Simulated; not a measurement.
**SnO: density, localisation and related maps**

```
Sn O
1.0
     3.81370    0.00000    0.00000
     0.00000    3.81370    0.00000
     0.00000    0.00000    4.88691
Sn O
2 2
Direct
  0.50000 0.00000 0.76463
  0.00000 0.50000 0.23537
  0.00000 0.00000 0.00000
  0.50000 0.50000 0.00000
```

Space group P4/nmm; a cell that goes back to a database of computed crystals (as listed there, or changed since), not necessarily the ambient phase; not relaxed (largest force 0.4 eV/Å); computed pressure about 4 GPa in this cell.

All numbers below come from an electronic-structure code, Kohn-Sham DFT of a periodic cell, PBE, built-in PAW.

In a PAW calculation such maps are meaningful between the atoms, not at the nuclei.

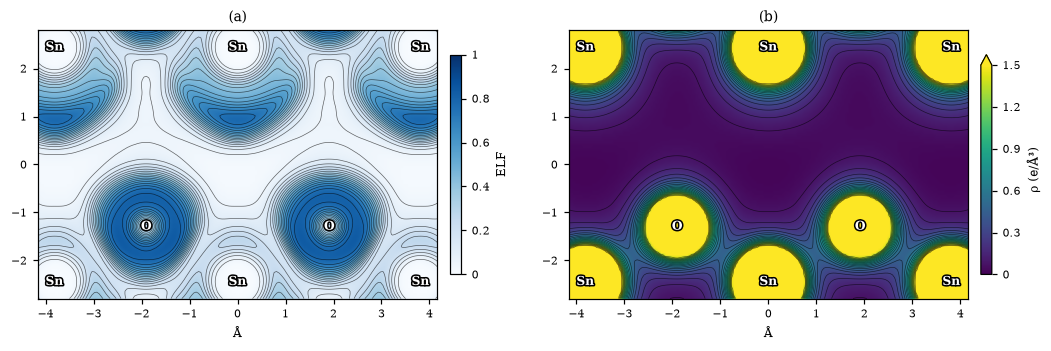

Figure 1. (a) electron localisation function; (b) valence charge density (pseudo) on the (100) plane of the conventional cell.

### Describe what can be read from this map.

The plane passes through Sn and O nuclei. Sn–O (2.23 Å): ρ is about 0.47 e/Å³ halfway; the ELF peaks at about 0.85 in the valence shell of O, 0.6 Å from its nucleus, and is about 0.20 at the midpoint: no localised pair shows between them. Between the atoms the lowest density in this plane is 0.02 e/Å³.

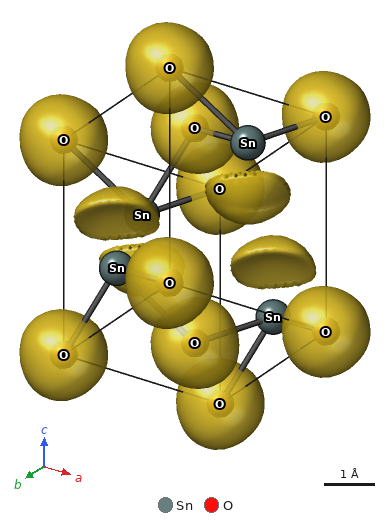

Figure 2. Isosurface of the electron localisation function at 0.6 (yellow), seen at an oblique angle. Only the valence region is drawn (cores and ρ < 0.01 e/Å³ removed). Sticks mark near contacts.

### What do the ELF domains correspond to?

The ELF exceeds this value in two lobes on Sn, pointing away from the bonds (lone pairs) and two regions wrapped around O (the valence shell of each), counted in one cell of 4 atoms. Any copies at cell faces, edges or corners count once.

### Does the calculation give a band gap?

It is gapped, with a Kohn–Sham gap of 0.37 eV on the k-point mesh, an upper bound to the gap of this method.

The PBE single point behind this (4 atoms in its input) took 1.7 s (wall time) on 2 threads of Intel Xeon Platinum 8581C (Emerald Rapids), with a peak memory of 0.42 GiB. Command: `dft run input.yaml --threads 2 --pin off --max-ram 5120MiB --backend cpu --events-out ev --progress --plain --runs-dir out`. The host was shared with other jobs. The program was a development build.
